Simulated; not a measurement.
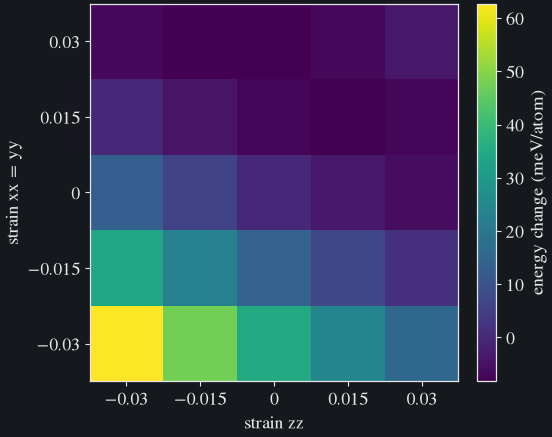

Plotted: map of the energy change over strain zz and strain xx = yy.

Calculation: biaxial strain in the xy plane and strain along z of a crystal, fractional coordinates fixed, by plane-wave density functional theory with PAW datasets, free energies less that of the undisturbed cell, pressure positive in compression. Level: PBE, no spin polarisation.

### For which of these solids was it computed?
A. In, I4/mmm (No. 139), 26.2 Å³/atom
B. Ca, Fm-3m (No. 225), 43.6 Å³/atom
C. PbO, P4/nmm (No. 129), 19.8 Å³/atom

A, In: energy change from −8.26 meV/atom to 62.73 meV/atom. The others give: PbO, energy change from −17 meV/atom to 105 meV/atom; Ca, energy change from −2.36 meV/atom to 29.83 meV/atom.

For Ca, limits of the calculation: reference crystal is not relaxed.

For In, limits of the calculation: reference crystal is not relaxed.

For PbO, limits of the calculation: reference crystal is not relaxed.

Timing: 74 of the runs behind this (PBE single point) needed 2.2 to 11 s of wall time each (median 7 s), on one thread of Arm Neoverse V1 or Arm Neoverse V2. The hosts were shared, and the program was a development build.
